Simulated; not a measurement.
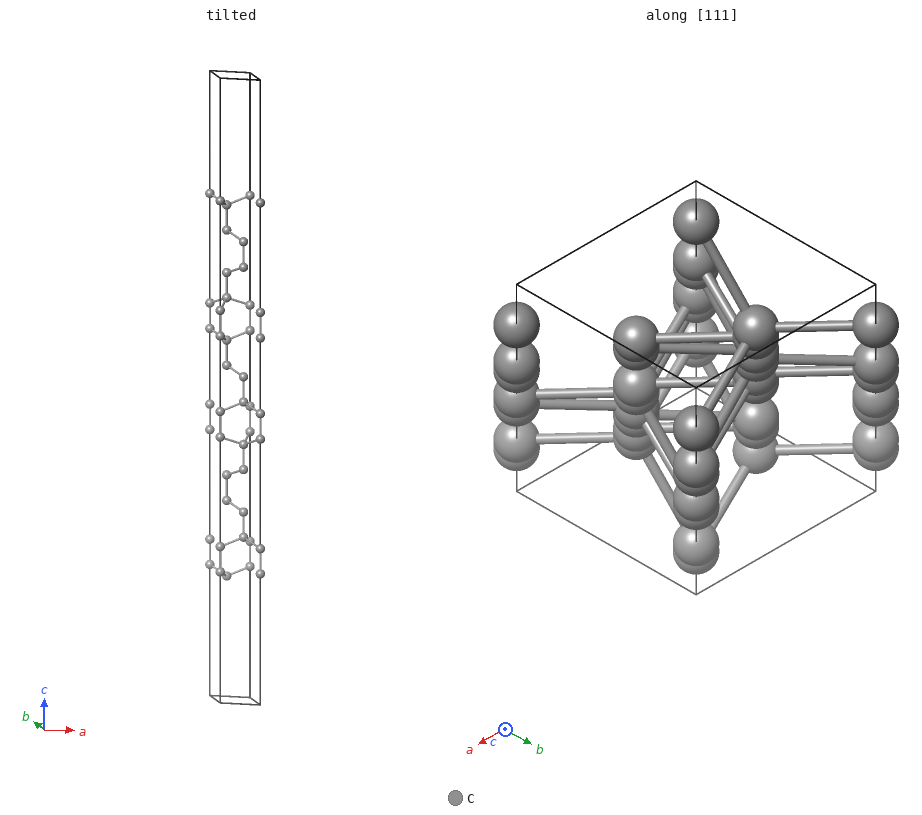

Structure drawing (ball-and-stick), viewed slightly off an axis and along [111]. The lines enclose the simulation cell; boundary atoms appear with their images.

Notes on the structure:

The element is carbon. The cell holds 24 atoms. Within bonding distance, the neighbour counts come to C 3 to 4 (mean 3.9). The contacts within bonding distance build C layers parallel to (001).

The initial geometry was an entry, possibly a prediction, of the Crystallography Open Database, from which, or from its relaxed cell, a slab was cut. Earlier steps of the study, as a rule a relaxation of our own, may have changed the cell and positions, so they can lie some per cent off the listed ones. An electronic-structure calculation with the program was run on it.

At this level of theory the run's own cell isn't at rest (forces up to 4.7 eV/Å), so its distances can differ from those at equilibrium, the more so the softer the solid.

The LDA single point behind this (24 atoms in its input) took 40 s (wall time) on 2 threads of Arm Neoverse V1, with a peak memory of 0.55 GiB. The host was shared with other jobs. The program was a development build.
